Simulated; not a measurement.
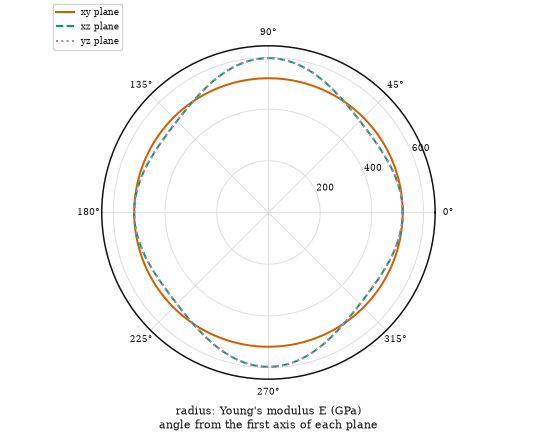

The plot gives the computed Young's modulus as a function of direction in the xy, xz and yz planes.

How it was computed, with an electronic-structure code: elastic stress-strain coefficients at zero temperature from small strains of the given cell, Voigt order xx yy zz yz xz xy, Cartesian axes of the cell vectors; plane waves with PAW datasets, Γ-centred k mesh. Level: PBE, no spin polarisation.

### For which of these solids was it computed?
A. AlGaN₂, P3m1 (No. 156), 11.0 Å³/atom, ions relaxed
B. Ag, Fm-3m (No. 225), 17.3 Å³/atom, ions relaxed
C. Ru, P6_3/mmc (No. 194), 13.5 Å³/atom, ions relaxed

C, Ru: E along x, y, z: 519, 519, 597 GPa. The others give: AlGaN₂, E along x, y, z: 301, 301, 341 GPa; Ag, E along x, y, z: 52.4, 52.4, 52.4 GPa.

For Ag, limits of the calculation: metal sensitive to the k mesh.

For Ru, limits of the calculation: metal sensitive to the k mesh.

Time and hardware: 3 timed runs behind this (PBE elastic-constant) took 57 s to 11 min of wall time each, on one thread of various AMD EPYC and Intel Xeon processors. The hosts were shared, and the program was a development build.
